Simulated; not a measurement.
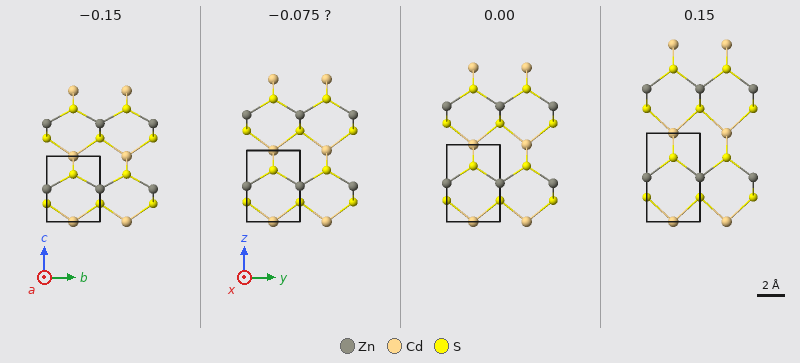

A scan of solid ZnCdS2 (P-4m2): the cell is strained along z alone, with the atoms kept at their fractional coordinates. x, y and z are the Cartesian axes of the input. A ball-and-stick model of the cell of the calculation, repeated 1 × 2 × 2 with one cell outlined, seen along the a axis.

Method: DFT PBEsol, scalar-relativistic, plane waves, PAW. Settings: plane-wave cutoff 420 eV; k-point mesh 8 × 8 × 6; occupations gaussian; smearing width 0.05 eV; no spin polarisation. Energies (free energies at the smearing named) are counted from the cell as listed in its source, which wasn't relaxed.

```csv
strain,E − E(ref) (meV/atom)
−0.1500,113.3
−0.1125,54.4
−0.0750,?
0.0000,0.0
0.0375,17.8
0.1125,98.4
0.1500,158.4
```

**One row is withheld. What is its energy?**

A straight line between the two neighbours gives 36.3 meV/atom. A cubic through the four nearest rows (−0.1500, −0.1125, 0.0000, 0.0375) gives, with Lagrange weights, (−0.3000)(113.3) + (1.0000)(54.4) + (0.5000)(0.0) + (−0.2000)(17.8) = 16.9 meV/atom. The calculation gives 16.8 meV/atom, so the cubic is 0.1 meV/atom too high and the straight line 19.5 meV/atom too high, as the curve bends upwards here.

The whole profile:

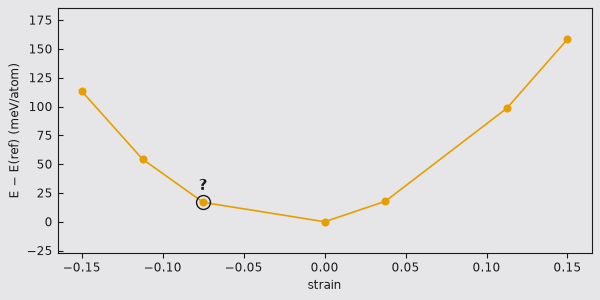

Cost: 7 of the runs behind this (PBEsol single point; inputs of 4 atoms) needed 9.8 to 14 s of wall time each (median 12 s), on one thread (processor not recorded). The program was a development build.
